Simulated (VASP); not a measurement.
System: zincblende HgS, space group F-43m (No. 216), 2 atoms in the primitive cell.

```xyz
2
Lattice="0.0000 2.9259 2.9259 2.9259 0.0000 2.9259 2.9259 2.9259 0.0000" Properties=species:S:1:pos:R:3 pbc="T T T"
Hg    0.0000    0.0000    0.0000
S     4.3888    4.3888    4.3888
```

Computed with VASP: TB-mBJ, VASP PAW PBE potentials, release 64 (Hg, S), no spin polarisation, no spin-orbit coupling, 8×8×8 k mesh, 520 eV cutoff.

Predict the main features of the band structure and density of states. The path is Γ–X–W–K–Γ–L–U–W–L–K|U–X.

A semiconductor. The gap along this path is 0.69 eV and direct: both edges lie at Γ. Three bands meet at the valence-band top at Γ: it is triply degenerate (spin aside). The direct gaps are 3.49 eV at L and 0.69 eV at Γ.

The PAW data sets were made with another functional. Spin-orbit coupling is left out, which matters for Hg. This is a model potential built to give gaps, with no total energy. The usual form of HgS is cinnabar.

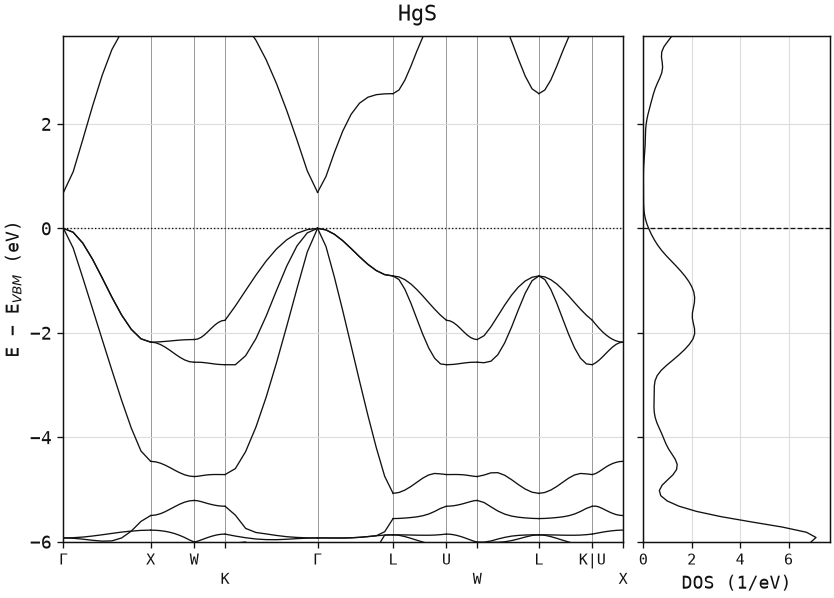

Band structure and density of states. Energies are counted from the top of the valence band. The DOS curve is built from the levels of the k mesh with Gaussians 0.55 eV wide, which also blur the band edges; ripples of that width can come from the mesh.

Run time: the TB-mBJ band structure behind this (2 atoms in its input) took 4 min of wall time on one MPI rank of Intel Xeon Platinum 8175M (Skylake/Cascade Lake). The command was `mpirun -np 1 vasp_std > vasp.out`. The host was shared with other jobs.
